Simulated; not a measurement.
System: W₂N₃, space group Cm (No. 8).

Structure:
```yaml
crystal:
  lattice:
    - [2.48900, -4.28290, 0.00090]
    - [2.48900, 4.28290, 0.00090]
    - [-1.67440, 0.00000, 5.04490]
  atoms:
    - { symbol: W, position: [0.00590, 0.66920, 0.00830] }
    - { symbol: W, position: [0.32310, 0.32310, 0.98400] }
    - { symbol: W, position: [0.66920, 0.00590, 0.00830] }
    - { symbol: W, position: [0.50840, 0.50840, 0.52310] }
    - { symbol: N, position: [0.90830, 0.90830, 0.74950] }
    - { symbol: N, position: [0.25230, 0.58840, 0.74720] }
    - { symbol: N, position: [0.58840, 0.25230, 0.74720] }
    - { symbol: N, position: [0.41960, 0.73620, 0.25070] }
    - { symbol: N, position: [0.09610, 0.09610, 0.25290] }
    - { symbol: N, position: [0.73620, 0.41960, 0.25070] }
```

Calculation: volume, enthalpy and cell of a crystal along a series of hydrostatic pressures at zero temperature, keeping its symmetry; changes are against the given cell; the k mesh follows the cell and the gap; plane waves with PAW datasets, Γ-centred k mesh. Level: PBEsol, no spin polarisation.

- wave cutoff: 420 eV
- occupations: Gaussian
- k mesh at zero pressure: 8×8×8
- smearing width at zero pressure: 0.1 eV

Predict the volume change against applied pressure. The applied pressure takes the values −3, 0, 3, 8, 15, 30 GPa.

The volume change falls from 1.09 % at applied pressure −3 GPa to −8.44 % at 30 GPa. The solid is metallic at every point.

| applied pressure (GPa) | volume change (%) |
| --- | --- |
| −3 | 1.09 |
| 0 | 0.00 |
| 3 | −1.03 |
| 8 | −2.64 |
| 15 | −4.68 |
| 30 | −8.44 |

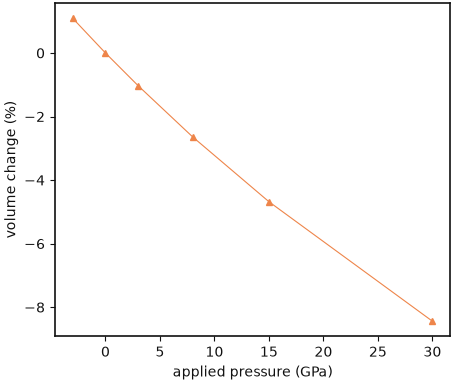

Run times: 6 timed runs behind this (inputs of 10 atoms) took 78 s to 7.8 min of wall time each (median 98 s), on 2 threads of AMD EPYC 9R45 (Zen 5) or Arm Neoverse V1. For example: PBEsol cell relaxation, 7.8 min. Launch command: `dft run input.yaml --threads 2 --pin off --max-ram 5120MiB --backend cpu --events-out ev --progress --plain --runs-dir out`. The hosts were shared, and the program was a development build.
